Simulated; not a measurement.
```xyz
12
Lattice="4.3156 0.0000 0.0000 -2.1578 3.7374 0.0000 0.0000 0.0000 24.7606" Properties=species:S:1:pos:R:3 pbc="T T T"
Ge    0.0000    0.0000   12.3803
Sb    2.1578    1.2458   22.7671
Sb    0.0000    2.4916    8.6637
Sb    0.0000    2.4916    1.9935
Sb    2.1578    1.2458   16.0969
Te    0.0000    2.4916   21.0557
Te    2.1578    1.2458    3.7049
Te    0.0000    0.0000   17.7962
Te    2.1578    1.2458   10.6859
Te    0.0000    2.4916   14.0747
Te    0.0000    0.0000    0.0000
Te    0.0000    0.0000    6.9644
```

Space group P-3m1; a structure from a database of computed crystals, not necessarily the ambient phase.

The calculation used DFT PBE, scalar-relativistic, plane waves, PAW.

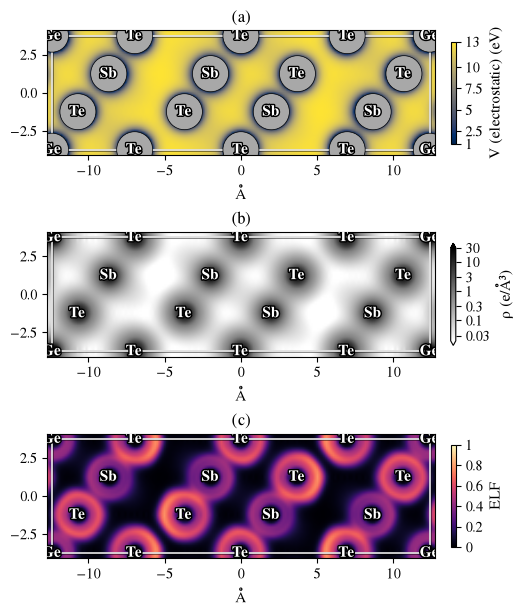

GeSb4Te7. (a) electrostatic potential energy of an electron; (b) valence charge density (pseudo); (c) ELF on the (110) plane of the conventional cell. Grey discs cover the atomic cores in the potential map.

The density is the valence pseudo-density of a PAW calculation; it isn't the true density close to the nuclei.

**What does the map show?**

Atoms in the plane: Ge, Sb and Te. Ge–Te (3.01 Å): ρ at the midpoint is about 0.25 e/Å³; the ELF peaks at about 0.65 in the valence shell of Te, 1.3 Å from its nucleus, and is about 0.55 at the midpoint. Sb–Te (3.02 Å): ρ at the midpoint is about 0.31 e/Å³; the ELF peaks at about 0.65 in the valence shell of Te, 1.3 Å from its nucleus, and is about 0.60 at the midpoint. Sb–Te (3.19 Å): ρ is about 0.22 e/Å³ halfway; the ELF peaks at about 0.65 in the valence shell of Te, 1.3 Å from its nucleus, and is about 0.45 at the midpoint. Between the atoms the lowest density in this plane is 0.008 e/Å³. Outside the cores the potential energy rises away from the atoms and is highest about 2.9 Å from the nearest atoms; its zero is arbitrary.

**Does the calculation give a band gap?**

It is gapped, with a Kohn–Sham gap of 0.43 eV on the k-point mesh, an upper bound to the gap of this method.

Cost: a run of the PBE cell relaxation behind this (12 atoms in its input) took 56 s of wall time on 2 threads of Intel Xeon 6975P-C (Granite Rapids), with a peak memory of 1.1 GiB. The command was `dft run input.yaml --threads 2 --pin off --max-ram 5120MiB --backend cpu --events-out ev --progress --plain --runs-dir out`. The host was shared, and the program was a development build.
